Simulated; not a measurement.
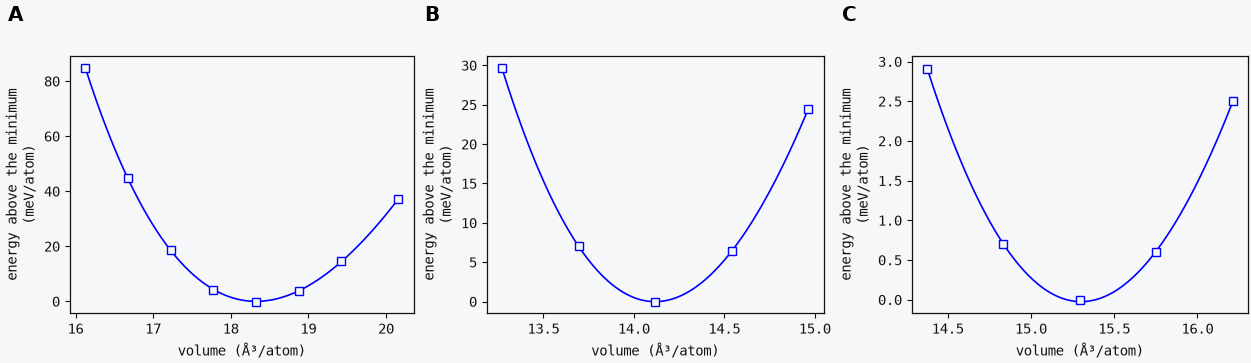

Each panel shows the energy above the minimum against volume for one of these solids: HfB, Fm-3m (No. 225); SiO₂, P4_12_12 (No. 92); Sn₃O₄, Pmmm (No. 47).

How it was computed, with an electronic-structure code: third-order Birch-Murnaghan fit to density functional energies at scaled volumes of the given relaxed cell, shape and atoms relaxed at each volume (as far as symmetry leaves them free); energies count from the fitted minimum; plane waves with PAW datasets, Γ-centred k mesh. Level: PBE, no spin polarisation.

Which panel belongs to which solid?

A is Sn₃O₄ (energy above the minimum from −0.1 meV/atom to 84.8 meV/atom, V0 18.33 Å³/atom, B0 79.1 GPa); B is HfB (energy above the minimum from 0.0 meV/atom to 29.7 meV/atom, V0 14.12 Å³/atom, B0 170 GPa); C is SiO₂ (energy above the minimum from 0.0 meV/atom to 2.9 meV/atom, V0 15.3 Å³/atom, B0 15.8 GPa).

For Sn₃O₄, limits of the calculation: the gap is small or closes, and spin-orbit coupling could change it; structure snapped to symmetry.

Cost: 18 of the runs behind this (inputs of 2 to 14 atoms) took 3.2 s to 6.3 min of wall time each (median 75 s), on 1 to 4 threads of various AMD EPYC, Arm Neoverse and Intel Xeon processors. The hosts were shared, so the times are rough. The program was a development build.
